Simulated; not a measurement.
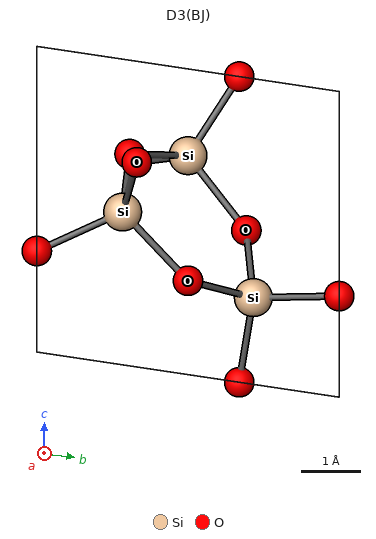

Solid SiO2 (set up in R32), relaxed (cell and atoms) with several dispersion corrections. The picture shows the result with D3(BJ). Style: ball-and-stick. Shown: the cell of the calculation, along the a axis.

Computed with an electronic-structure code: PBE, built-in PAW. Set-up: plane-wave cutoff 420 eV; k-point mesh 5 × 5 × 5; occupations fermi-dirac; smearing width 0.05 eV; no spin polarisation; cell and atoms relaxed; force threshold 0.01 eV/Å.

```tsv
dispersion correction	volume (Å³/atom)	a (Å)
D3(BJ)	16.033	5.294
none	16.371	5.336
D3(BJ)-ATM	?	?
D4	15.991	5.288
```

**One row is withheld. What does the calculation give there?**

With D3(BJ)-ATM the volume falls between D3(BJ) (16.033) and none (16.371). The calculation gives 16.061 Å³/atom (a = 5.297 Å). In order of volume: D4 < D3(BJ) < D3(BJ)-ATM < none; the spread is 2.4 %.

Whether another phase lies lower wasn't checked.

Timing: 4 timed runs behind this (inputs of 9 atoms) took 18 to 21 s of wall time each, on 4 threads of Arm Neoverse V2. Of these: PBE cell relaxation, 18 s; PBE+D3(BJ) cell relaxation, 21 s. This isn't a like-for-like benchmark. The hosts were shared, and the program was a development build.
